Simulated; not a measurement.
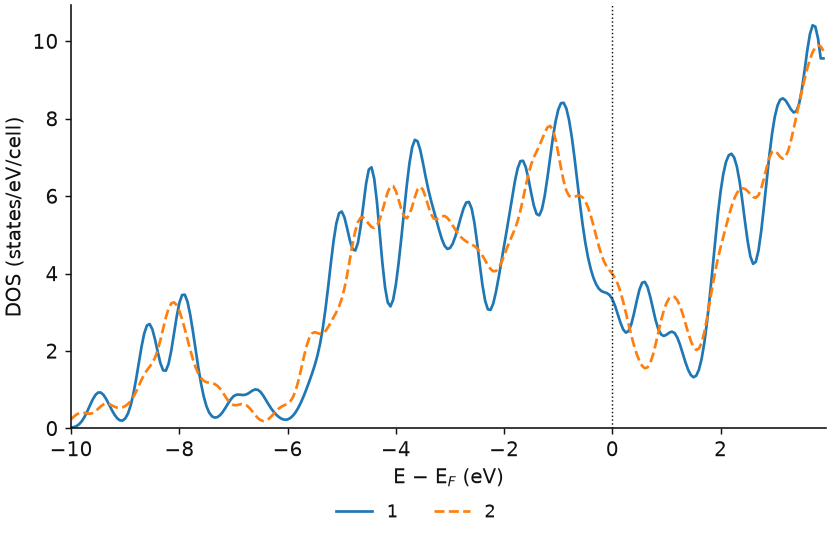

Densities of states of two runs on ThB₂Ru₃, space group P6/mmm (No. 191), 6 atoms in the cell, each from its own Fermi level, built from the levels of each run's k mesh with Gaussians 0.4 eV wide, which blur the band edges.

Base run: DFT with PBE, PAW plane waves, spin-polarised, 4×4×6 k mesh, 420 eV cutoff.

The second run changes kpoints.mp_grid.grid from [4, 4, 6] to [3, 3, 4].

> Which curve is the changed run?

Curve 1. The base run has no gap on its mesh and moments of 0.2 μB in all; the changed run has no gap on its mesh and moments of 0.5 μB in all. The coarser mesh has fewer levels, so its curve breaks up into taller, sparser peaks. The free energy falls by 6.1 meV an atom. The changed setting is too loose to trust, so the base run is the one to use.

On the base run: The run started without moments. Spin-orbit coupling is left out, which matters for Th.

Of two timed runs behind this (inputs of 6 atoms), the shorter needed 12 s of wall time and the longer 16 s, on one thread of AMD EPYC 9R14 (Zen 4). The hosts were shared, and the program was a development build.
